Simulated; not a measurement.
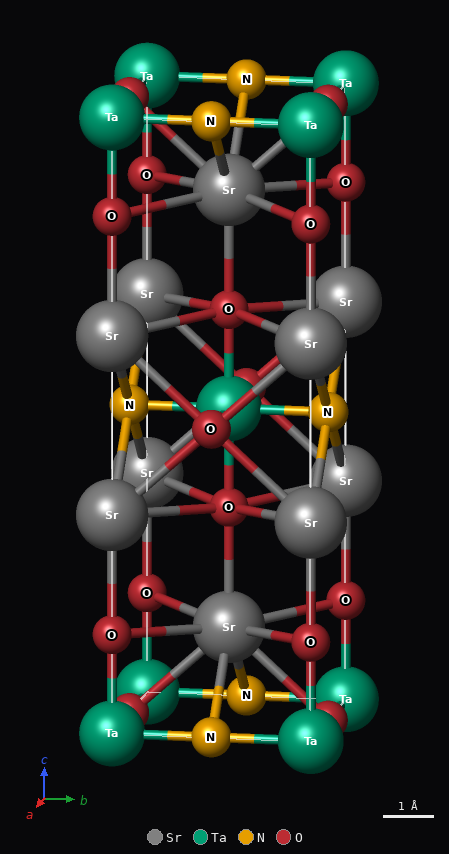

The crystal in a ball-and-stick representation, seen slightly off an axis. Thin lines show the conventional unit cell, with boundary atoms drawn in all their periodic places.

Sr₂TaNO₃, space group Immm (No. 71), a = 4.005 Å, b = 4.054 Å, c = 12.662 Å, α = 90.00°, β = 90.00°, γ = 90.00°. The initial geometry was a structure listed in the Materials Project. Earlier steps of the study, as a rule a relaxation of our own, may have changed the cell and positions, so they can lie some per cent off the listed ones. It was the input of a calculation with the program.

This one geometry was computed with an electronic-structure code (DFT, plane waves, PAW) at five levels of theory: HSE06, PBE0, PBE, PBE with spin-orbit coupling and r2SCAN. It was relaxed beforehand with r2SCAN.

> Which level gives the highest pressure at this volume, and what does that say about its equilibrium volume?

Highest: PBE (3.2 GPa) and PBE with spin-orbit coupling (3.1 GPa), which points to the largest equilibrium volume. Lowest, with the smallest volume: HSE06 (-0.8 GPa) and PBE0 (-0.8 GPa). Levels within 0.5 GPa of each other can't be told apart.

> How does the band gap change with the level of theory?

PBE with spin-orbit coupling: a gap of 0.68 eV, direct; PBE: a gap of 0.71 eV, direct; r2SCAN: a gap of 1.07 eV, direct; HSE06: a gap of 1.84 eV, direct; PBE0: a gap of 2.53 eV, direct.

> Collect the results in a table.

| level | cutoff (eV) | k-mesh of the run's cell | gap (eV) | pressure (GPa) |
| --- | --- | --- | --- | --- |
| HSE06 | 420 | 6×6×6 | 1.84 | -0.8 |
| PBE0 | 420 | 6×6×6 | 2.53 | -0.8 |
| PBE | 420 | 10×10×10 | 0.71 | 3.2 |
| PBE with spin-orbit coupling | 420 | 10×10×10 | 0.68 | 3.1 |
| r2SCAN | 500 | 10×10×10 | 1.07 | 0.0 |

Gaps are taken on the k-mesh, the band path or extra points of each run.

Run times: 5 timed runs behind this (inputs of 7 atoms) took 4.4 s to 2.2 min of wall time each (median 25 s), on 4 threads of AMD EPYC 9R45 (Zen 5). Of these: PBE band structure, 4.4 s; r2SCAN single point, 7.8 s; PBE0 single point, 2 min; HSE06 single point, 2.2 min. Launch command: `dft run input.yaml --threads 4 --pin off --max-ram 5529MiB --backend cpu --events-out ev --progress --plain --runs-dir out`. The times give a sense of scale, and aren't a controlled comparison. The hosts were shared with other jobs. The program was a development build.
